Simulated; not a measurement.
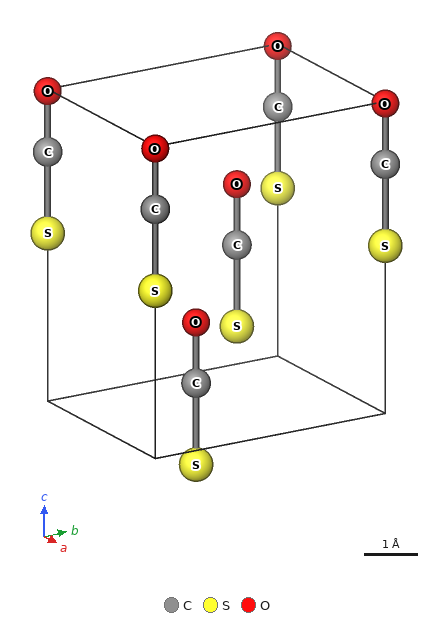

Fig. 1: The starting structure (ball-and-stick view of the cell 3 times as large as that of the calculation, set on its symmetry axes, seen slightly off an axis). Near neighbours in the crystal (not all of them lie inside the picture): C has 1 O at 1.17 Å and 1 S at 1.56 Å; S has 1 C at 1.56 Å; O has 1 C at 1.17 Å.

# Run report: CSO, geometry relaxation (part 1 of 3)

- system: CSO (R3m, 3 atoms in the cell)
- method: DFT PBEsol, scalar-relativistic, plane waves, PAW, no spin polarisation

The structure derives from a Materials Project entry.

## What the program printed
```
Engine: dft, x86_64-unknown-linux-gnu
Pseudopotentials: kind: paw
Pseudopotential: C, paw, valence charge 4, recommended cutoff 420 eV (normal), C.paw
Pseudopotential: S, paw, valence charge 6, recommended cutoff 420 eV (normal), S.paw
Pseudopotential: O, paw, valence charge 6, recommended cutoff 420 eV (normal), O.paw
Functional definition: PBEsol
  exchange = pbesol_x
  correlation = pbesol_c
Crystal: 3 atoms, lattice volume = 73.490 Å³
Basis set: ecut = 420 eV, 1423 PW (Γ), exchange–correlation on 60×60×60 points (8 copies of the dense FFT grid, shifted against one another)
Bands: 12, of which v1, the nominal top of the filled ones, is band 8 counted from 1 (7 counted from 0)
Symmetry: 6 space group operations
Space group: R3m (ITA 160), of the structure as read, at distance tolerance 4.2e-5 Å
k-points: 32 of 216 (time reversal used)
Non-local potential: C, projectors of the file, l = 0: 2, l = 1: 2, l = 2: 1
Non-local potential: S, projectors of the file, l = 0: 2, l = 1: 2, l = 2: 2
Non-local potential: O, projectors of the file, l = 0: 2, l = 1: 2, l = 2: 1
PAW form: soft (Blöchl's): semilocal exchange-correlation on the pseudo side does not see the compensation charge
PAW frozen core: C, regenerated for the run's functional, and the local potential with it (the file was generated under x = pbe(κ = 0.804, μ = 0.2195149727645171), c = pbe(β = 0.06672455060314922))
PAW frozen core: S, regenerated for the run's functional, and the local potential with it (the file was generated under x = pbe(κ = 0.804, μ = 0.2195149727645171), c = pbe(β = 0.06672455060314922))
PAW frozen core: O, regenerated for the run's functional, and the local potential with it (the file was generated under x = pbe(κ = 0.804, μ = 0.2195149727645171), c = pbe(β = 0.06672455060314922))
PAW one-centre angular grid: C, 110 points (default); XC on 64 Gauss nodes
PAW one-centre angular grid: S, 110 points (default); XC on 64 Gauss nodes
PAW one-centre angular grid: O, 110 points (default); XC on 64 Gauss nodes
Initial density: superposition of atomic densities (neutral atoms: chi_scale 0, normalization atom), corrected by the library's trained network
Initial wavefunctions: pseudopotential atomic-orbital guess
Functional: x = pbesol(κ = 0.804, μ = 0.12345679012345678), c = pbesol(β = 0.046)
SCF iter   1: F=—  HF=-1691.291031 eV  |F-HF|=—  |Δ(HF+E_count)|=         —  Δρ=6.75e-3  dr2=4.37e-2  ethr=1.77e-3  ⟨swp⟩=5.0  Hψ=2240  notcnv=0  defer=64
preconditioner: auto → none  [insulator: Δε(μ)=4.924 eV  Ē_g=11.359 eV  n_scr=12 (ndim 8)  ℏωp=16.2 eV  f_vac=0.189  ε∞_Penn≈3.0]
SCF iter   2: F=—  HF=-1691.291151 eV  |F-HF|=—  |Δ(HF+E_count)|=   1.20e-4  Δρ=5.80e-3  dr2=4.13e-2  ethr=2.73e-4  ⟨swp⟩=2.2  Hψ=902  notcnv=0  defer=64
SCF iter   3: F=—  HF=-1691.282410 eV  |F-HF|=—  |Δ(HF+E_count)|=   8.74e-3  Δρ=1.19e-3  dr2=6.90e-4  ethr=2.58e-4  ⟨swp⟩=2.9  Hψ=634  notcnv=0  defer=64
SCF iter   4: F=—  HF=-1691.283159 eV  |F-HF|=—  |Δ(HF+E_count)|=   7.49e-4  Δρ=5.35e-4  dr2=2.20e-4  ethr=4.31e-6  ⟨swp⟩=2.0  Hψ=704  notcnv=0  defer=64
SCF iter   5: F=—  HF=-1691.283291 eV  |F-HF|=—  |Δ(HF+E_count)|=   1.33e-4  Δρ=1.79e-4  dr2=1.40e-5  ethr=1.37e-6  ⟨swp⟩=2.0  Hψ=641  notcnv=0  defer=64
SCF iter   6: F=—  HF=-1691.283371 eV  |F-HF|=—  |Δ(HF+E_count)|=   7.92e-5  Δρ=4.27e-5  dr2=7.98e-7  ethr=8.73e-8  ⟨swp⟩=2.0  Hψ=569  notcnv=0  defer=55
SCF iter   7: F=-1691.283376 eV  HF=-1691.283375 eV  |F-HF|=1.63e-7  |Δ(HF+E_count)|=   4.83e-6  Δρ=9.12e-6  dr2=3.44e-8  ethr=6.25e-10  ⟨swp⟩=13.0  Hψ=3475  notcnv=0
SCF 1 converged in 7 iterations: F = -1691.283376 eV  dr2 = 3.44e-8
  greatest PAW one-centre occupation: 0.885 electrons in one spin orbital (limit 2), on the O atom at site 2 (counted from 0), in its partial waves of l = 0
relax step   1: F+E_penalty+E_count = -1691.28337556 eV  Δ(F+E_penalty+E_count) = +0.000e0 eV  max|allowed force component| = 3.871e-3 eV/Å  Δτ_max = 0.0000 Å  P = -0.006 GPa  Ω = 73.490 Å³  (7 SCF iters, dr2 threshold 1.00e-7 eV, accepted)
Crystal: 3 atoms, lattice volume = 73.419 Å³
Basis set: ecut = 420 eV, 1387 PW (Γ), exchange–correlation on 60×60×60 points (8 copies of the dense FFT grid, shifted against one another)
Initial density: handed on by an earlier stage of this run
Initial wavefunctions: those handed on with the density
iter 1 solved again at ethr=1.57e-7 eV; its pass at ethr=3.10e-3 eV (dr2=2.51e-5 eV) is discarded
SCF iter   1: F=—  HF=-1691.283508 eV  |F-HF|=—  |Δ(HF+E_count)|=         —  Δρ=1.98e-4  dr2=1.95e-5  ethr=1.57e-7  ⟨swp⟩=2.0  Hψ=2346  notcnv=0  defer=63
preconditioner: auto → none  [insulator: Δε(μ)=4.872 eV  Ē_g=11.380 eV  n_scr=12 (ndim 8)  ℏωp=16.2 eV  f_vac=0.173  ε∞_Penn≈3.0]
SCF iter   2: F=—  HF=-1691.283532 eV  |F-HF|=—  |Δ(HF+E_count)|=   2.42e-5  Δρ=1.05e-4  dr2=1.10e-5  ethr=1.22e-7  ⟨swp⟩=2.0  Hψ=596  notcnv=0
SCF iter   3: F=—  HF=-1691.283530 eV  |F-HF|=—  |Δ(HF+E_count)|=   1.85e-6  Δρ=6.16e-5  dr2=6.86e-7  ethr=6.90e-8  ⟨swp⟩=2.1  Hψ=589  notcnv=0
SCF iter   4: F=—  HF=-1691.283530 eV  |F-HF|=—  |Δ(HF+E_count)|=   2.46e-8  Δρ=2.86e-5  dr2=5.54e-7  ethr=4.29e-9  ⟨swp⟩=2.0  Hψ=576  notcnv=0
SCF iter   5: F=-1691.283530 eV  HF=-1691.283530 eV  |F-HF|=1.23e-9  |Δ(HF+E_count)|=   1.02e-7  Δρ=4.25e-6  dr2=5.47e-9  ethr=4.14e-11  ⟨swp⟩=8.2  Hψ=3115  notcnv=0
SCF 2 converged in 5 iterations: F = -1691.283530 eV  dr2 = 5.47e-9
relax step   2: F+E_penalty+E_count = -1691.28353007 eV  Δ(F+E_penalty+E_count) = -1.545e-4 eV  max|allowed force component| = 1.484e-3 eV/Å  Δτ_max = 0.0012 Å  P = -0.008 GPa  Ω = 73.419 Å³  energy of the carried Pulay correction = +1.169e-4 eV  (5 SCF iters, dr2 threshold 6.62e-9 eV, accepted)
Crystal: 3 atoms, lattice volume = 73.200 Å³
iter 1 solved again at ethr=1.30e-6 eV; its pass at ethr=3.10e-3 eV (dr2=2.07e-4 eV) is discarded
SCF iter   1: F=—  HF=-1691.283949 eV  |F-HF|=—  |Δ(HF+E_count)|=         —  Δρ=5.54e-4  dr2=1.57e-4  ethr=1.30e-6  ⟨swp⟩=2.0  Hψ=2346  notcnv=0  defer=64
preconditioner: auto → none  [insulator: Δε(μ)=4.868 eV  Ē_g=11.381 eV  n_scr=12 (ndim 8)  ℏωp=16.2 eV  f_vac=0.169  ε∞_Penn≈3.0]
SCF iter   2: F=—  HF=-1691.283937 eV  |F-HF|=—  |Δ(HF+E_count)|=   1.17e-5  Δρ=2.96e-4  dr2=8.95e-5  ethr=9.79e-7  ⟨swp⟩=2.0  Hψ=668  notcnv=0  defer=56
SCF iter   3: F=—  HF=-1691.283941 eV  |F-HF|=—  |Δ(HF+E_count)|=   4.13e-6  Δρ=1.71e-4  dr2=5.55e-6  ethr=5.59e-7  ⟨swp⟩=2.1  Hψ=601  notcnv=0
SCF iter   4: F=—  HF=-1691.283943 eV  |F-HF|=—  |Δ(HF+E_count)|=   2.17e-6  Δρ=8.00e-5  dr2=4.26e-6  ethr=3.47e-8  ⟨swp⟩=2.1  Hψ=593  notcnv=0
SCF iter   5: F=—  HF=-1691.283942 eV  |F-HF|=—  |Δ(HF+E_count)|=   7.73e-7  Δρ=1.27e-5  dr2=4.97e-8  ethr=2.67e-8  ⟨swp⟩=2.6  Hψ=629  notcnv=0
SCF iter   6: F=—  HF=-1691.283943 eV  |F-HF|=—  |Δ(HF+E_count)|=   6.16e-7  Δρ=3.52e-6  dr2=3.84e-9  ethr=3.11e-10  ⟨swp⟩=2.1  Hψ=615  notcnv=0
SCF iter   7: F=-1691.283943 eV  HF=-1691.283943 eV  |F-HF|=8.09e-11  |Δ(HF+E_count)|=   2.21e-9  Δρ=5.67e-7  dr2=9.89e-11  ethr=1.42e-11  ⟨swp⟩=7.3  Hψ=2032  notcnv=0
SCF 3 converged in 7 iterations: F = -1691.283943 eV  dr2 = 9.89e-11
relax step   3: F+E_penalty+E_count = -1691.28394291 eV  Δ(F+E_penalty+E_count) = -4.128e-4 eV  max|allowed force component| = 1.586e-3 eV/Å  Δτ_max = 0.0034 Å  P = -0.002 GPa  Ω = 73.200 Å³  energy of the carried Pulay correction = +4.808e-4 eV  (7 SCF iters, dr2 threshold 2.27e-9 eV, accepted)
Crystal: 3 atoms, lattice volume = 73.179 Å³
iter 1 solved again at ethr=6.06e-9 eV; its pass at ethr=3.10e-3 eV (dr2=9.69e-7 eV) is discarded
SCF iter   1: F=—  HF=-1691.283955 eV  |F-HF|=—  |Δ(HF+E_count)|=         —  Δρ=3.22e-5  dr2=6.50e-7  ethr=6.06e-9  ⟨swp⟩=2.1  Hψ=2283  notcnv=0
preconditioner: auto → none  [insulator: Δε(μ)=4.871 eV  Ē_g=11.381 eV  n_scr=12 (ndim 8)  ℏωp=16.2 eV  f_vac=0.169  ε∞_Penn≈3.0]
SCF iter   2: F=—  HF=-1691.283979 eV  |F-HF|=—  |Δ(HF+E_count)|=   2.36e-5  Δρ=1.74e-5  dr2=3.32e-7  ethr=4.06e-9  ⟨swp⟩=2.1  Hψ=609  notcnv=0
SCF iter   3: F=—  HF=-1691.283979 eV  |F-HF|=—  |Δ(HF+E_count)|=   6.81e-8  Δρ=9.05e-6  dr2=1.91e-8  ethr=2.07e-9  ⟨swp⟩=2.1  Hψ=597  notcnv=0
SCF iter   4: F=—  HF=-1691.283979 eV  |F-HF|=—  |Δ(HF+E_count)|=   7.43e-9  Δρ=3.80e-6  dr2=9.26e-9  ethr=1.19e-10  ⟨swp⟩=2.6  Hψ=665  notcnv=0
SCF iter   5: F=—  HF=-1691.283979 eV  |F-HF|=—  |Δ(HF+E_count)|=   1.21e-9  Δρ=1.07e-6  dr2=4.88e-10  ethr=5.79e-11  ⟨swp⟩=2.5  Hψ=617  notcnv=0
SCF iter   6: F=-1691.283979 eV  HF=-1691.283979 eV  |F-HF|=1.11e-11  |Δ(HF+E_count)|=  1.06e-10  Δρ=2.75e-7  dr2=2.66e-11  ethr=1.00e-12  ⟨swp⟩=8.6  Hψ=2433  notcnv=0
SCF 4 converged in 6 iterations: F = -1691.283979 eV  dr2 = 2.66e-11
relax step   4: F+E_penalty+E_count = -1691.28397900 eV  Δ(F+E_penalty+E_count) = -3.609e-5 eV  max|allowed force component| = 4.929e-4 eV/Å  Δτ_max = 0.0002 Å  P = -0.001 GPa  Ω = 73.179 Å³  energy of the carried Pulay correction = +5.166e-4 eV  (6 SCF iters, dr2 threshold 1.57e-10 eV, accepted)
Initial wavefunctions: pseudopotential atomic-orbital guess (no wavefunctions were taken with the density)
iter 1 solved again at ethr=1.22e-6 eV; its pass at ethr=3.10e-3 eV (dr2=1.95e-4 eV) is discarded
SCF iter   1: F=—  HF=-1691.283340 eV  |F-HF|=—  |Δ(HF+E_count)|=         —  Δρ=4.02e-5  dr2=1.32e-7  ethr=1.22e-6  ⟨swp⟩=3.2  Hψ=3359  notcnv=0  defer=64
eigensolver tolerance schedule: the retry pair's looser diagonalisation over-reported the residual by 1474.46 of it (diagonalisation noise at 1.38 of the residual, at the tolerance the schedule requests for it); recorded, not acted on — ethr = c·dr2/N_el stays at c = 1.0e-1
SCF iter   2: F=—  HF=-1691.283377 eV  |F-HF|=—  |Δ(HF+E_count)|=   3.68e-5  Δρ=2.02e-5  dr2=6.40e-8  ethr=8.25e-10  ⟨swp⟩=2.6  Hψ=684  notcnv=0  defer=63
SCF iter   3: F=—  HF=-1691.283380 eV  |F-HF|=—  |Δ(HF+E_count)|=   3.47e-6  Δρ=1.13e-5  dr2=5.06e-8  ethr=4.00e-10  ⟨swp⟩=2.4  Hψ=595  notcnv=0  defer=63
SCF iter   4: F=—  HF=-1691.283381 eV  |F-HF|=—  |Δ(HF+E_count)|=   9.69e-7  Δρ=2.28e-6  dr2=1.29e-9  ethr=3.16e-10  ⟨swp⟩=2.5  Hψ=627  notcnv=0  defer=63
SCF iter   5: F=—  HF=-1691.283381 eV  |F-HF|=—  |Δ(HF+E_count)|=   3.88e-8  Δρ=8.48e-7  dr2=2.63e-10  ethr=8.05e-12  ⟨swp⟩=2.1  Hψ=608  notcnv=0  defer=63
SCF iter   6: F=—  HF=-1691.283381 eV  |F-HF|=—  |Δ(HF+E_count)|=   4.22e-9  Δρ=3.42e-7  dr2=1.94e-11  ethr=1.64e-12  ⟨swp⟩=2.0  Hψ=605  notcnv=0  defer=63
SCF iter   7: F=-1691.283381 eV  HF=-1691.283381 eV  |F-HF|=2.50e-11  |Δ(HF+E_count)|=  9.03e-10  Δρ=6.58e-8  dr2=7.15e-13  ethr=1.00e-12  ⟨swp⟩=8.9  Hψ=2469  notcnv=0
SCF 5 converged in 7 iterations: F = -1691.283381 eV  dr2 = 7.15e-13
relax step   5: F+E_penalty+E_count = -1691.28338126 eV  Δ(F+E_penalty+E_count) = +5.977e-4 eV  max|allowed force component| = 5.616e-4 eV/Å  Δτ_max = 0.0000 Å  P = -0.014 GPa  Ω = 73.179 Å³  stress off target by 4.60e-2 GPa  SCF on the basis re-selected at this cell (its energy is not comparable with the rows above)  (7 SCF iters)
basis re-selected at this cell: Δ(F+E_penalty+E_count) = +5.977e-4 eV, ΔP = -0.014 GPa vs the last step (what re-selecting the basis moved, of the pressure what is left beyond the Pulay correction that the steps carried, after the strain that the cell walked since its last selection, with what the two solves' SCF thresholds leave and, on support functions, any second-order correction that the steps lacked; it is no measure of the basis error at this ecutwfc). This SCF's stress stands 4.60e-2 GPa from its target on what of the cell is left free (relax.cell.stress_tol is 1.00e-2 GPa) and its largest allowed force component is 5.62e-4 eV/Å (relax.f_tol is 1.00e-3 eV/Å): not within both, so this SCF does not close the relaxation
Crystal: 3 atoms, lattice volume = 73.201 Å³
iter 1 solved again at ethr=3.86e-7 eV; its pass at ethr=3.10e-3 eV (dr2=6.18e-5 eV) is discarded
SCF iter   1: F=—  HF=-1691.283294 eV  |F-HF|=—  |Δ(HF+E_count)|=         —  Δρ=3.80e-4  dr2=5.66e-5  ethr=3.86e-7  ⟨swp⟩=3.0  Hψ=2376  notcnv=0  defer=64
preconditioner: auto → none  [insulator: Δε(μ)=4.873 eV  Ē_g=11.382 eV  n_scr=12 (ndim 8)  ℏωp=16.2 eV  f_vac=0.170  ε∞_Penn≈3.0]
SCF iter   2: F=—  HF=-1691.283315 eV  |F-HF|=—  |Δ(HF+E_count)|=   2.14e-5  Δρ=1.93e-4  dr2=3.22e-5  ethr=3.54e-7  ⟨swp⟩=2.0  Hψ=586  notcnv=0  defer=11
SCF iter   3: F=—  HF=-1691.283309 eV  |F-HF|=—  |Δ(HF+E_count)|=   6.19e-6  Δρ=1.22e-4  dr2=2.80e-6  ethr=2.01e-7  ⟨swp⟩=2.2  Hψ=586  notcnv=0
SCF iter   4: F=—  HF=-1691.283307 eV  |F-HF|=—  |Δ(HF+E_count)|=   1.92e-6  Δρ=5.46e-5  dr2=1.90e-6  ethr=1.75e-8  ⟨swp⟩=2.4  Hψ=636  notcnv=0
SCF iter   5: F=—  HF=-1691.283307 eV  |F-HF|=—  |Δ(HF+E_count)|=   3.61e-7  Δρ=8.27e-6  dr2=2.00e-8  ethr=1.19e-8  ⟨swp⟩=2.8  Hψ=643  notcnv=0
SCF iter   6: F=-1691.283307 eV  HF=-1691.283307 eV  |F-HF|=4.56e-10  |Δ(HF+E_count)|=   6.03e-9  Δρ=1.31e-6  dr2=9.26e-10  ethr=3.30e-11  ⟨swp⟩=9.6  Hψ=2752  notcnv=0
SCF 6 converged in 6 iterations: F = -1691.283307 eV  dr2 = 9.26e-10
relax step   6: F+E_penalty+E_count = -1691.28330667 eV  Δ(F+E_penalty+E_count) = +7.459e-5 eV  max|allowed force component| = 8.056e-4 eV/Å  Δτ_max = 0.0027 Å  P = -0.011 GPa  Ω = 73.201 Å³  energy of the carried Pulay correction = -1.022e-4 eV  (6 SCF iters, dr2 threshold 5.28e-9 eV, accepted)
Crystal: 3 atoms, lattice volume = 73.118 Å³
iter 1 solved again at ethr=1.26e-6 eV; its pass at ethr=3.10e-3 eV (dr2=2.02e-4 eV) is discarded
```

Time and hardware: a run of the PBEsol cell relaxation behind this (3 atoms in its input) took 45 s of wall time on 2 threads of Intel Xeon at 2.5 GHz (Skylake/Cascade Lake), with a peak memory of 0.39 GiB. The command was `dft run input.yaml --threads 2 --pin off --max-ram 5120MiB --backend cpu --events-out ev --progress --plain --runs-dir out`. The host was shared, so the time is rough. The program was a development build.
